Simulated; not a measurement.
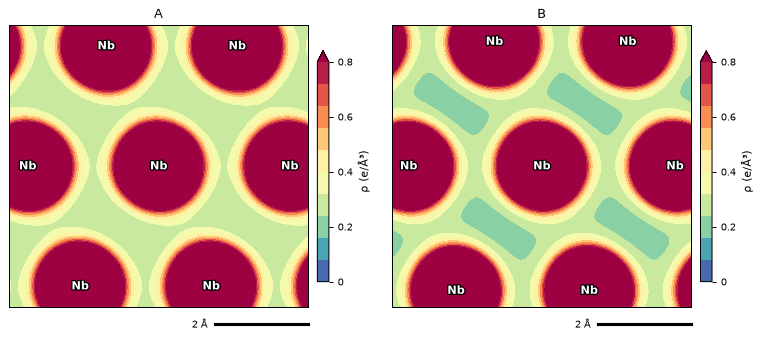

Nb. The valence electron density of two cells that differ in size and shape, on the (001) plane of each (indices in the axes of the calculation cell), at one length scale and on one colour scale: B has 18.0 Å³ an atom and A 17.0.

Space group I4/mmm; computed without spin polarisation.

All numbers below come from DFT PBEsol, scalar-relativistic, plane waves, PAW.

In a PAW calculation such maps are meaningful between the atoms, not at the nuclei.

The larger cell:

```cif
data_structure
_symmetry_space_group_name_H-M 'P 1'
_symmetry_Int_Tables_number 1
_cell_length_a 2.8582
_cell_length_b 2.8582
_cell_length_c 2.8582
_cell_angle_alpha 108.795
_cell_angle_beta 108.795
_cell_angle_gamma 110.833
_cell_volume 17.97
loop_
_atom_site_label
_atom_site_type_symbol
_atom_site_fract_x
_atom_site_fract_y
_atom_site_fract_z
_atom_site_occupancy
Nb1 Nb 0.00000 0.00000 0.00000 1
```

The smaller cell: a = 2.812 Å, b = 2.812 Å, c = 2.812 Å, α = 107.44°, β = 107.44°, γ = 113.62°.

### What does the compression do to the bonding and the properties?

From the larger cell to the smaller, the shortest Nb–Nb contact goes from 2.86 to 2.81 Å, and the density at its midpoint from 0.29 to 0.31 e/Å³; the pressure goes from −4.5 to 6 GPa.

Of two timed runs behind this (PBEsol single point), the shorter needed 9.2 s of wall time and the longer 9.4 s, on one thread of Arm Neoverse V1. Launch command: `dft run input.yaml --threads 1 --pin off --max-ram 2560MiB --backend cpu --events-out ev --progress --plain --runs-dir out`. The hosts were shared, so the times are rough. The program was a development build.
